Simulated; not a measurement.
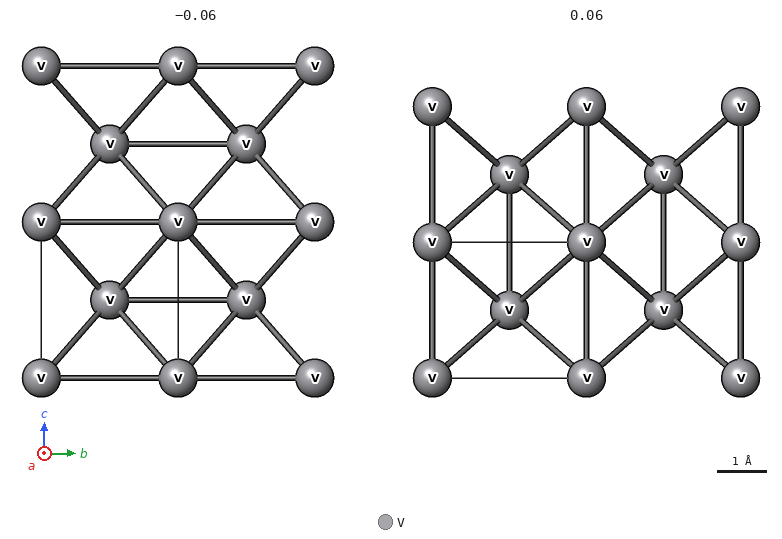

A crystal of V (set up in Im-3m), under biaxial strain in the a–b plane (c relaxed, atoms fixed by symmetry), with energies (extrapolated to zero smearing) counted from the relaxed crystal, which is the row at zero. The picture shows the first and the last member. The picture is a ball-and-stick view of the cell of the calculation, repeated 1 × 2 × 2 with one cell outlined, seen along the a axis.

Computed with an electronic-structure code: DFT PBE, scalar-relativistic, plane waves, PAW. Set-up: plane-wave cutoff 420 eV; k-point mesh 18 × 18 × 18; occupations gaussian; smearing width 0.1 eV; no spin polarisation; force threshold 0.008 eV/Å.

| strain | energy (meV/atom) | a (Å) | c (Å) |
| --- | --- | --- | --- |
| −0.06 | 88.65 | 2.817 | 3.217 |
| −0.04 | 38.40 | 2.877 | 3.133 |
| −0.02 | ? | ? | ? |
| 0.0 | 0.00 | 2.997 | 2.997 |
| 0.02 | 8.80 | 3.057 | 2.934 |
| 0.04 | 29.97 | 3.117 | 2.860 |
| 0.06 | 58.90 | 3.177 | 2.797 |

Question: Fill in the missing row.

Answer: A parabola through three neighbouring rows (−0.06, −0.04, 0.0) gives, with Lagrange weights, (−0.3333)(88.65) + (1.0000)(38.40) + (0.3333)(0.00) = 8.85 meV/atom. The calculation gives 9.01 meV/atom (a = 2.937 Å, c = 3.060 Å). The estimate is 0.16 meV/atom too low. From the first member to the last: V–V 3.217 → 2.797 Å, V–V 2.817 → 3.177 Å, V–V 2.560 → 2.646 Å.

The whole series:

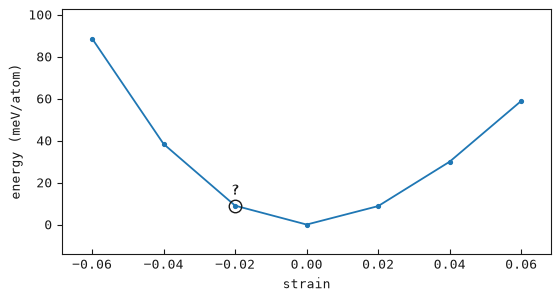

Whether another phase lies lower wasn't checked.

Wall times with 2 atoms in the input, where recorded: PBE single point, 5.6 s on one thread of Arm Neoverse V1; PBE cell relaxation (6 runs), 55 to 90 s each on one thread of Intel Xeon Platinum 8259CL (Skylake/Cascade Lake). Launch command: `dft run input.yaml --threads 1 --pin off --max-ram 2560MiB --backend cpu --events-out ev --progress --plain --runs-dir out`. The times give a sense of scale, and aren't a controlled comparison. The hosts were shared, and the program was a development build.
